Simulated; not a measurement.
A series of calculations on SrSi

Part 1: Relaxation

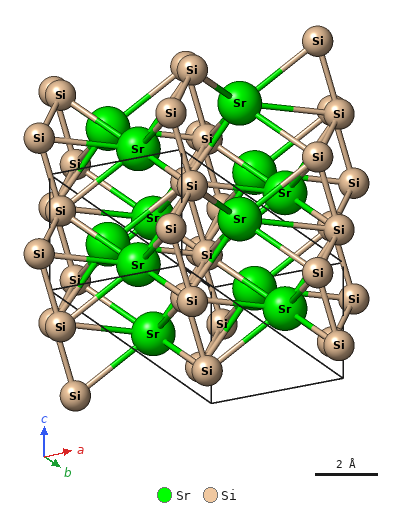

This is the input geometry for a relaxation of crystalline SrSi (set up in Cmcm). Style: ball-and-stick. Shown: the conventional cell (2 times the calculation's cell), repeated 1 × 1 × 2 with one cell outlined, from a free direction. Lengths and directions refer to the drawn axes.

Computed with DFT PBEsol, scalar-relativistic, plane waves, PAW.

Input
```yaml
crystal:
  lattice:
    - [2.415, -5.665, 0.0]
    - [2.415, 5.665, 0.0]
    - [0.0, 0.0, 4.04]
  atoms:
    - { symbol: Sr, position: [0.64, 0.36, 0.75] }
    - { symbol: Sr, position: [0.36, 0.64, 0.25] }
    - { symbol: Si, position: [0.934, 0.066, 0.75] }
    - { symbol: Si, position: [0.066, 0.934, 0.25] }
basis:
  ecutwfc: 420
kpoints:
  mp_grid: { grid: [10, 10, 10] }
hamiltonian:
  xc: pbesol
scf:
  occupations: { method: gaussian, width: 0.1 }
output:
  forces: true
  stress: true
  eigenvalues: true
relax:
  adjacent_minimum: "off"
  f_tol: 0.005
  max_steps: 80
  cell: { stress_tol: 0.05 }
```

Launched with:
```bash
dft run input.yaml --threads 1 --pin off --max-ram 3072MiB --backend cpu --events-out ev --progress --plain --runs-dir out
```

> Where does the relaxation end?

The largest moves relative to the cell, 0.022 Å, are those of Si3 and Si4. Si3 goes along −b. By element the largest moves are Si 0.022 Å, Sr 0.003 Å. Cell: a 4.830 → 4.747 Å (−1.7 %), b 11.330 → 11.253 Å (−0.7 %), c 4.040 → 4.002 Å (−0.9 %). Volume −3.3 %. Near-neighbour distances that change, for instance: Sr1–Si3 3.359 → 3.300 Å, Si3–Si4 2.513 → 2.466 Å, Sr1–Si4 3.258 → 3.219 Å. The space group stays Cmcm (No. 63). Over 3 accepted moves (4 points after the start) the energy falls by 26.3 meV per cell of the calculation. Largest force component: 0.27 eV/Å at the start, 0.0011 eV/Å at the end. The pressure goes from −1.67 to 0.01 GPa. The SCF was repeated once at an unchanged geometry on a basis and grid sized afresh for the cell, which shifted the energy by 0.2 meV per cell of the calculation at most. The run took about 80 core-seconds on a shared host.

Step by step:

| step | E − E(0), meV/atom | largest force component, eV/Å | pressure, GPa | volume, Å³/atom | note |
| --- | --- | --- | --- | --- | --- |
| 0 | 0.00 | 0.2687 | -1.67 | 27.636 |  |
| 1 | -6.35 | 0.0959 | -0.08 | 26.740 |  |
| 2 | -6.61 | 0.0213 | -0.01 | 26.743 |  |
| 3 | -6.63 | 0.0012 | 0.01 | 26.725 |  |
| 4 | -6.58 | 0.0011 | 0.01 | 26.725 | same geometry, new basis |

The end point in the same view:

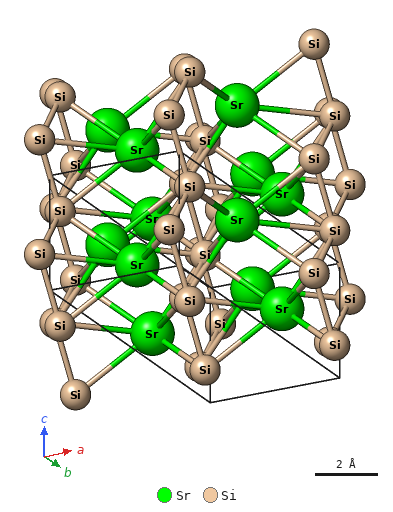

Part 2: Relaxation

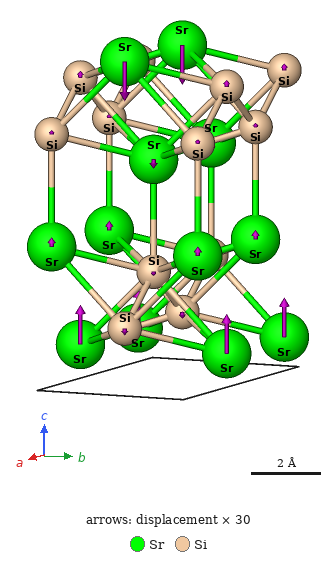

A relaxation of a slab of composition SrSi (cut from the Cmcm phase). The starting structure is drawn; purple arrows show the displacements, magnified 30 times.

A ball-and-stick model of the 2 × 1 repeat of the cell, outlined in the plane, without the vacuum, seen from a free direction.

Case: (0 1 0) slab, atoms relaxed. The slab is the (0 1 0) face of SrSi.

Computed with an electronic-structure code, DFT PBEsol, scalar-relativistic, plane waves, PAW.

Input file:
```yaml
crystal:
  lattice:
    - [4.002159916, 0.0, 0.0]
    - [0.0, 4.7473242751, 0.0]
    - [0.0, 0.0, 23.7712928029]
  atoms:
    - { symbol: Sr, position: [0.25, 0.0, 0.3155066097] }
    - { symbol: Si, position: [0.75, 0.5, 0.3513427143] }
    - { symbol: Si, position: [0.25, 0.5, 0.4119654718] }
    - { symbol: Sr, position: [0.75, 0.0, 0.4478015764] }
    - { symbol: Sr, position: [0.25, 0.5, 0.5521984236] }
    - { symbol: Si, position: [0.75, 0.0, 0.5880345282] }
    - { symbol: Si, position: [0.25, 0.0, 0.6486572857] }
    - { symbol: Sr, position: [0.75, 0.5, 0.6844933903] }
basis:
  ecutwfc: 420
kpoints:
  mp_grid: { grid: [9, 7, 1] }
hamiltonian:
  xc: pbesol
scf:
  occupations: { method: gaussian, width: 0.1 }
output:
  forces: true
  eigenvalues: true
  write_density: true
  write_potential: true
  elf: true
  volumetric_format: npy
relax:
  adjacent_minimum: "off"
  f_tol: 0.02
  max_steps: 60
efield:
  axis: 3
  dipole_correction: true
  ramp_width: 0.04
```

Run as
```bash
dft run input.yaml --threads 1 --pin off --max-ram 3072MiB --backend cpu --events-out ev --progress --plain --runs-dir out
```

Atoms of which element are displaced furthest, and by how much?

Strontium: up to 0.039 Å, against 0.007 Å for silicon.

What happened in the run?

The largest moves relative to the layer's centre, 0.039 Å, are those of Sr1 and Sr8. Sr8 goes along the normal (−c). Largest moves by element: Sr 0.039 Å, Si 0.007 Å. The cell stays as it was. Near-neighbour distances that change, for instance: Si6–Sr8 3.300 → 3.270 Å, Si7–Sr8 3.219 → 3.207 Å, Si2–Sr4 3.300 → 3.312 Å, Si3–Sr5 3.334 → 3.328 Å. Over 1 accepted move (2 points after the start) the energy falls by 4.1 meV per cell of the calculation. The largest force component goes from 0.1 to 0.012 eV/Å. 1 step only repeated the SCF at the same geometry. The run took about 100 core-seconds on a shared host.

Part 3: A change

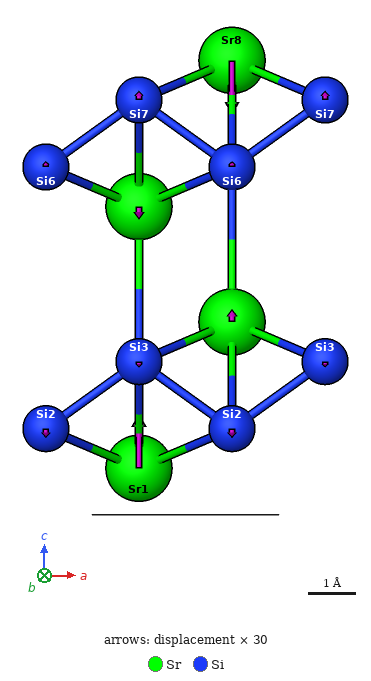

A (0 1 0) slab of SrSi as cut from the relaxed bulk. The purple arrows show how the atoms are displaced, magnified 30 times. A ball-and-stick model of the cell of the calculation, outlined in the plane, without the vacuum, seen along the b axis.

Computed with DFT PBEsol, scalar-relativistic, plane waves, PAW. Set-up: plane-wave cutoff 420 eV; occupations gaussian; smearing width 0.1 eV; no spin polarisation. The k-mesh is chosen for each cell (9×7×6, 9×7×1).

Describe the change and its computed effect.

The atoms of the slab are relaxed at the bulk's in-plane cell. The surface energy (mean of the two faces) falls from 0.46 to 0.45 J/m². The top spacing, between the Sr and Si planes, goes from 0.85 to 0.81 Å (−5.4 %), the bottom one (Sr to Si) from 0.85 to 0.81 Å (−5.4 %). The cell doesn't change. The largest moves relative to the layer's centre, 0.039 Å, are those of Sr atoms. By element the largest moves are Sr 0.039 Å, Si 0.007 Å. Near-neighbour distances before and after: Si–Sr 3.300 → 3.270 to 3.312 Å, Si–Sr 3.219 → 3.207 to 3.223 Å, Si–Sr 3.334 → 3.328 Å.

Hardware for the timed runs behind this: one thread of Arm Neoverse V1 (where recorded). Some machines were shared with other jobs. The program was a development build.
